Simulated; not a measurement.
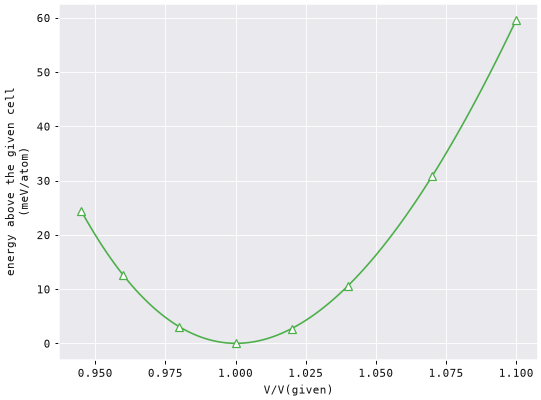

The plot gives the computed energy above the given cell against V/V(given) for TaSb₂, space group C2/m (No. 12).

Starting cell:
```yaml
crystal:
  lattice:
    - [5.17475, -1.84667, 0.00727]
    - [5.17475, 1.84667, 0.00727]
    - [-4.26615, 0.00000, 7.21748]
  atoms:
    - { symbol: Sb, position: [0.14832, 0.14832, 0.53478] }
    - { symbol: Sb, position: [0.85168, 0.85168, 0.46522] }
    - { symbol: Sb, position: [0.40497, 0.40497, 0.11240] }
    - { symbol: Sb, position: [0.59503, 0.59503, 0.88760] }
    - { symbol: Ta, position: [0.84968, 0.84968, 0.81175] }
    - { symbol: Ta, position: [0.15032, 0.15032, 0.18825] }
```

Method: plane-wave density functional theory, PAW datasets, Gaussian smearing 0.05 eV: equation of state, the given cell scaled in volume with shape and atoms relaxed at each volume (as far as symmetry leaves them free); third-order Birch-Murnaghan fit. Level: PBE, no spin polarisation.

```tsv
setting	value
PAW set	soft_2
wave cutoff	420 eV
k mesh	8×8×4
symmetry use	detected
```

V(given) is 23.01 Å³/atom.

This calculation gives: equilibrium volume 23.01 Å³/atom and bulk modulus 100 GPa.

Now Sb is replaced by As on all its sites, which gives TaAs₂ in the same structure. The second calculation uses k mesh 10×10×4. Predict the effect.

The equilibrium volume falls from 23.01 to 18.31 Å³/atom (−20 %) and the bulk modulus rises from 100 to 132 GPa (+32 %).

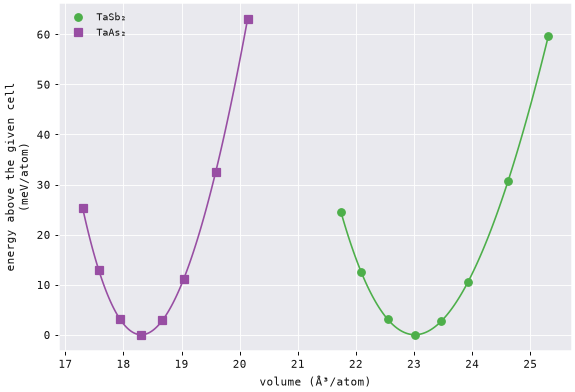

The two results together.

V0 and the bulk modulus come from third-order Birch–Murnaghan fits.

Wall time of the runs with 6 atoms in the input, where recorded: PBE fixed-volume relaxation (14 runs), 25 to 53 s each; PBE single point (2 runs), 48 to 54 s each. They ran on 4 threads of Arm Neoverse V2. Launch command: `dft run input.yaml --threads 4 --pin off --max-ram 7168MiB --backend cpu --events-out ev --progress --plain --runs-dir out`. This isn't a like-for-like benchmark. The hosts were shared, and the program was a development build.
